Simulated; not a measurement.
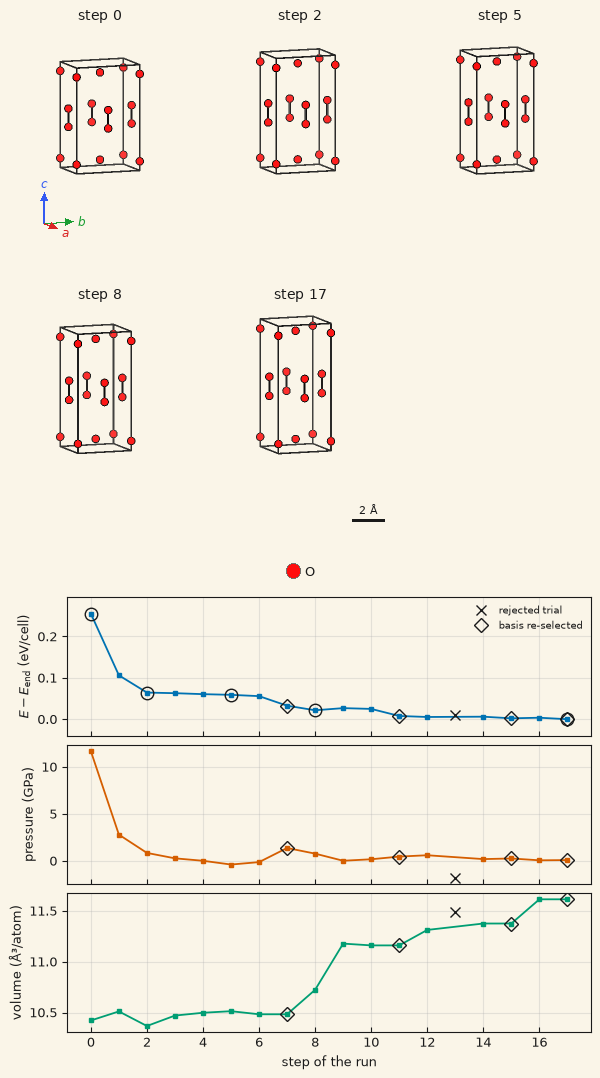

Frames of a relaxation of solid O (set up in Fmmm) (coarse preliminary run), marked on the history of the run. Style: ball-and-stick. Shown: the conventional cell (4 times the calculation's cell), slightly off an axis. Lengths and directions refer to the drawn axes.

Level of theory: DFT PBE+D3(BJ), scalar-relativistic, plane waves, PAW.

Input file:
```yaml
crystal:
  lattice:
    - [0.0, 2.10755, 3.34485]
    - [1.47835, 0.0, 3.34485]
    - [1.47835, 2.10755, 0.0]
  atoms:
    - { symbol: O, position: [0.0871, 0.0871, 0.9129] }
    - { symbol: O, position: [0.9129, 0.9129, 0.0871] }
basis:
  ecutwfc: 420
kpoints:
  mp_grid: { grid: [8, 8, 8] }
hamiltonian:
  xc: pbe
  dispersion: d3bj
scf:
  occupations: { method: gaussian, width: 0.1 }
output:
  forces: true
  stress: true
  eigenvalues: true
relax:
  adjacent_minimum: "off"
  f_tol: 0.05
  max_steps: 80
  cell: { stress_tol: 0.5 }
```

Launched with:
```bash
dft run input.yaml --threads 1 --pin off --max-ram 2560MiB --backend cpu --events-out ev --progress --plain --runs-dir out
```

### Describe the path.

The largest moves relative to the cell, 0.096 Å, are those of O1 and O2. O2 goes along +c. The volume changes by +11.4 %, with a 2.957 → 3.290 Å (+11.3 %), b 4.215 → 3.504 Å (−16.9 %), c 6.690 → 8.059 Å (+20.5 %). Near-neighbour distances that change, for instance: O1–O2 1.165 → 1.213 Å. The space group stays Fmmm (No. 69). Over 12 accepted moves (17 points after the start) the energy falls by 0.255 eV per cell of the calculation. The largest force component goes from 3.8 to 0.028 eV/Å. The pressure goes from 11.67 to 0.08 GPa. The line search rejected the trial step at point 13 of the run, counted from 0. At 4 points the geometry stayed and the basis and grid were re-selected for the new cell (energy shift of 23.1 meV per cell of the calculation at most each time). Cost: 28 s on 1 thread of Arm Neoverse V1 (shared host), peak memory 0.29 GiB. Energy changes below include the shifts from bases selected anew. From step 0 to 2: O atoms move most (0.03 Å), volume −0.5 %, energy −0.191 eV per cell of the calculation. From step 2 to 5: volume +1.4 %, energy −5.5 meV per cell of the calculation. From step 5 to 8: volume +2.0 %, energy −37.3 meV per cell of the calculation. From step 8 to 17: O atoms move most (0.04 Å), volume +8.3 %, energy −21.6 meV per cell of the calculation.
